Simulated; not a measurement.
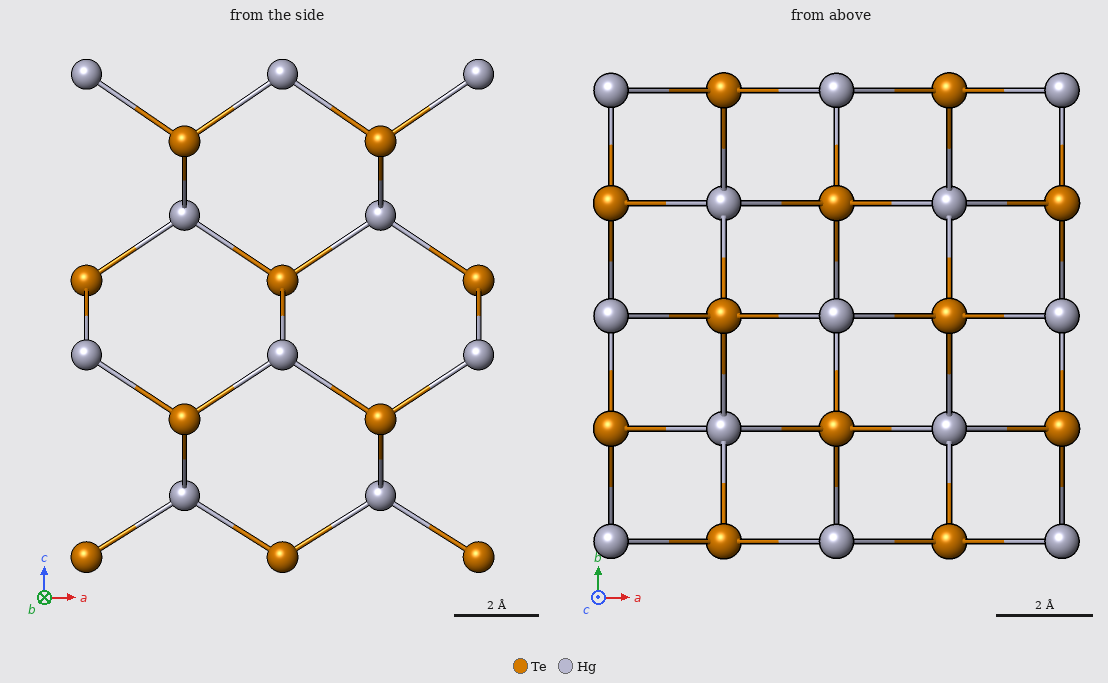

A ball-and-stick picture of a periodic slab, seen from the side and from above. The surface normal points up in side views; the vacuum is left out. 2×2 cells are drawn in the plane, with atoms at the edges repeated.

The cell holds 4 Hg, 4 Te. The slab was cut from bulk HgTe (F-43m).

**Which atoms form the outer planes?**

The top face ends in Hg, the bottom face in Te. The faces differ, so the slab can carry a dipole.

**Estimate the thickness.**

About 12 Å from the lowest to the highest atom.

**Give the sequence of planes from the top.**

Eight planes: Hg / Te / Hg / Te / Hg / Te / Hg / Te.

**Along which plane was the crystal cut?**

(1 0 0).

Electronic-structure method: DFT PBE, scalar-relativistic, plane waves, PAW. Parameters: plane waves up to 420 eV, an 8×8×1 k-point grid, Gaussian smearing of 0.1 eV, no spin polarisation.

**Give the work function of each face.**

4.19 eV at the top and 5.68 eV at the bottom.

The starting point was a structure based on an entry of the Crystallography Open Database, from which, or from its relaxed cell, a slab was cut. The atoms were relaxed in a fixed cell with DFT PBE, scalar-relativistic, plane waves, PAW.

The PBE relaxation behind this (8 atoms in its input) took 6 min on one thread of Intel Xeon 6975P-C (Granite Rapids), with a peak memory of 1.3 GiB. Command: `dft run input.yaml --threads 1 --pin off --max-ram 2560MiB --backend cpu --events-out ev --progress --plain --runs-dir out`. The host was shared, so the time is rough. The program was a development build.
